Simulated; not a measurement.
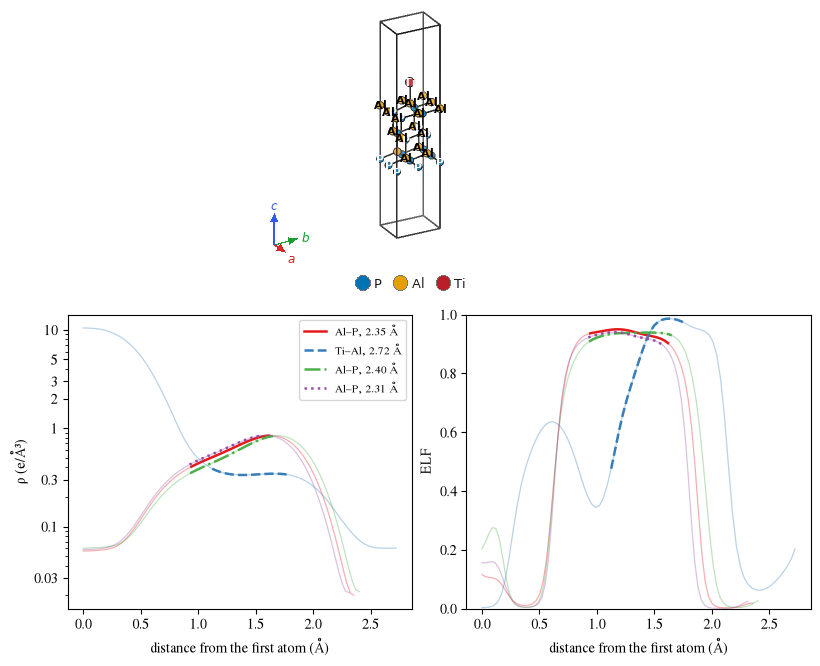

Figure. TiAl12P12 (slab). Valence electron density and ELF along straight lines between neighbouring atoms. Thin, pale parts lie inside the atomic spheres. The structure is drawn too.

Relaxed with some atoms or directions held in place (force components of up to 1.2 eV/Å remain); spin-polarised.

The calculation used DFT r2SCAN, scalar-relativistic, plane waves, PAW.

Core electrons are frozen (PAW), and the valence fields are smoothed inside the atomic spheres.

### Compare the contacts.

Al–P (2.35 Å): ρ is about 0.54 e/Å³ halfway; the ELF peaks at about 0.95 between the atoms.
Ti–Al (2.72 Å): ρ at the midpoint is about 0.33 e/Å³; the ELF peaks at about 1 between the atoms.
Al–P (2.40 Å): ρ at the midpoint is about 0.49 e/Å³; the ELF peaks at about 0.95 between the atoms.
Al–P (2.31 Å): ρ is about 0.57 e/Å³ halfway; the ELF peaks at about 0.95 between the atoms.

Time and hardware: the r2SCAN relaxation behind this (25 atoms in its input) took 17 min of wall time on 4 threads of Intel Xeon at 2.7 GHz, with a peak memory of 6.1 GiB. The host was shared with other jobs. The program was a development build.
